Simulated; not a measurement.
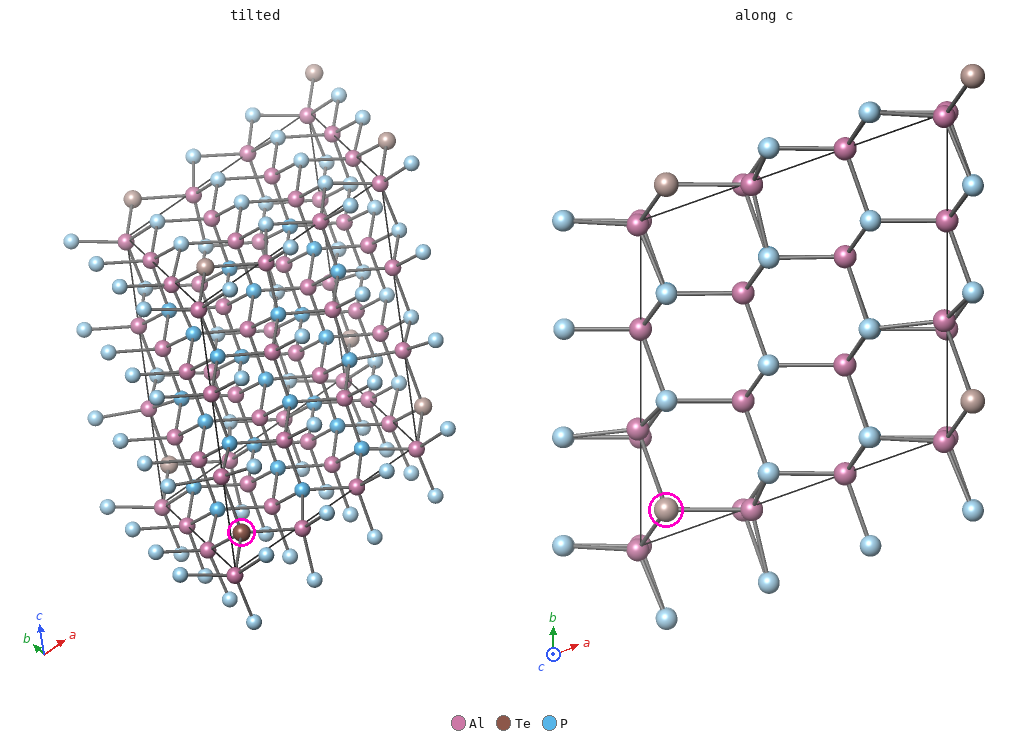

View slightly off an axis and along the c axis, drawn as a ball-and-stick model. Lines trace the edges of the simulation cell. Bonded atoms from the next cells complete the picture, in fainter colours.

Treated as bonds: Al–P up to 2.96 Å, Al–Te up to 3.32 Å (cut-off distances).

The composition is Al27TeP26.

How many neighbours does P have, and of what kind?

Answer. Each P has four Al in a tetrahedral arrangement.

Name the atom inside the ring and give its neighbours.

Answer. It is the only tellurium atom in the cell, bonded to four Al in a tetrahedral arrangement.

Is the bonded network molecular, chain-like, layered or three-dimensional?

Answer. The bonds build a three-dimensional framework.

How highly coordinated are the atoms?

Answer. By the bonds in the drawing, the coordination numbers are Al 4.

Provenance: a structure as deposited in the Crystallography Open Database, repeated into a supercell with a point defect put in. The atoms were relaxed in a fixed cell with DFT, PBE, plane-wave PAW, scalar-relativistic.

A run of the calculation behind this (54 atoms in its input) took 2.1 min on 4 threads of Arm Neoverse V2, with a peak memory of 4.1 GiB. The command was `dft run input.yaml --threads 4 --pin off --max-ram 8192MiB --backend cpu --events-out ev --progress --plain --runs-dir out`. The host was shared, and the program was a development build.
